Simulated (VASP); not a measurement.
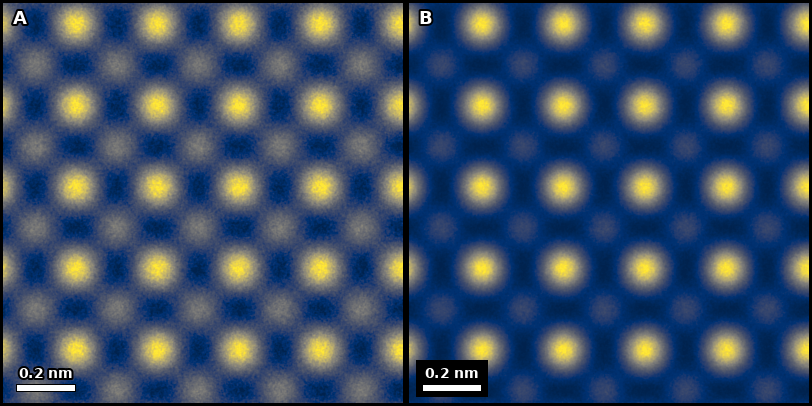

Two simulated images of the same area of AlAs (F-43m, No. 216) along [001], with a probe of 1.15 Å. One is incoherent Z contrast (Z^1.6 per atom), the other the projected potential of neutral atoms blurred by the probe (iDPC-like, thin sample). Brightness is counted from the darkest point of the image. Shot noise was added. Atomic positions: coordinates from a relaxation with VASP Kohn-Sham DFT of a periodic cell, RPBE with D3, spin-orbit coupling, VASP PAW PBE potentials, recommended in VASP 6.6.1.

Which panel is which, and how can one tell?

B is the Z-contrast image and A the potential image. The columns of 1 Al per repeat reach about 20 % of the brightest peak (1 As) in B but about 47 % in A, mainly since the potential grows much more slowly with atomic number.

The RPBE+D3 cell relaxation with spin-orbit coupling behind this (2 atoms in its input) took 50 s of wall time on one MPI rank of Intel Xeon 6975P-C (Granite Rapids). The command was `mpirun -np 1 vasp_ncl > vasp.out`. The host was shared with other jobs.
